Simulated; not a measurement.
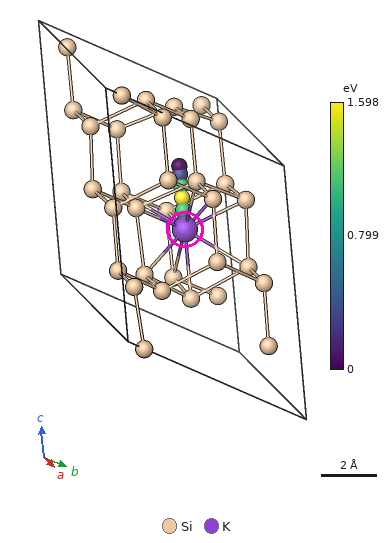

NEB run on a defect cell of composition KSi32 (cell charge +1) (33 atoms in the cell). Images are numbered from 0 (start) to 6 (end). The start is drawn whole; smaller spheres mark the moving atoms (K) in the later images, joined by lines and coloured by the energy of the image relative to the start. Style: ball-and-stick. Shown: the simulation cell (origin moved), slightly off an axis. The moving atom is ringed, with any periodic copies. Bonds to atoms that aren't drawn are left out.

Level of theory: DFT PBEsol, scalar-relativistic, plane waves, PAW. Run with plane-wave cutoff 420 eV; k-point mesh 2 × 2 × 2; Gaussian smearing 0.02 eV; 5 movable images; climbing image.

Question: What moves, how far, and at what cost in energy?

Answer: The K atom travels furthest, 2.35 Å from end to end, along +c, on a straight line. At the highest image its nearest neighbour (Si) is 2.54 Å away, against 2.57 Å at the start, and the surrounding atoms stand up to 0.15 Å off the mean of their end positions. The two ends have the same energy, and the highest point, image 3, lies 1.60 eV above the start. The band converged in 4 iterations. The largest component of the band force went from 1.9 to 0.0074 eV/Å. The climbing image converged on the top of the path. Its curvatures weren't checked.

Limits of the set-up: the cell is charged, on a uniform background, and energies carry no finite-size correction.

Cost: the PBEsol path search behind this (33 atoms in its input) took 45 s (wall time) on 8 threads of AMD EPYC 9R45 (Zen 5), with a peak memory of 4 GiB. The command was `dft run input.yaml --threads 8 --pin off --max-ram 20480MiB --backend cpu --events-out ev --progress --plain --runs-dir out`. The host was shared, so the time is rough. The program was a development build.
